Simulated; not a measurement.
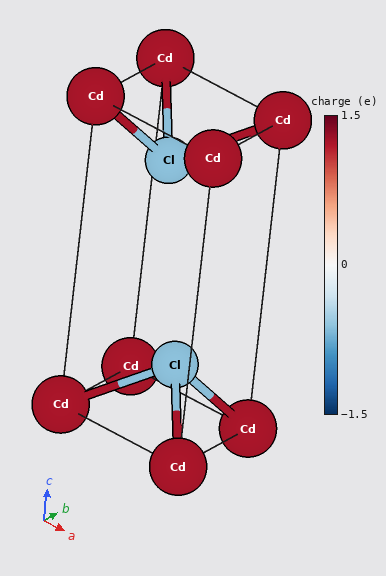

Shown here is a ball-and-stick view of the crystal, taken slightly off an axis. Thin lines show the simulation cell, with boundary atoms drawn in all their periodic places. The atoms of this CdCl₂ cell are coloured by their Bader charge.

Results below were computed with an electronic-structure code, DFT, PAW plane waves, r2SCAN; the settings were a 500 eV plane-wave basis, Brillouin-zone sampling on an 8×8×8 mesh, Fermi-Dirac smearing of 0.1 eV, no spin polarisation.

Q: Which element is the most positive, and which the most negative?

A: Most positive: Cd; most negative: Cl. Charges: about Cd +1.2 e; Cl -0.6 e. The transfer is large, as in an ionic solid.

Note that this is a structure as deposited in the Crystallography Open Database, scaled to 103.7 % of the listed volume, and that it hasn't been relaxed. The program was used for an electronic-structure calculation on it.

The run behind this (3 atoms in its input) took 34 s of wall time on one thread (processor not recorded). The program was a development build.
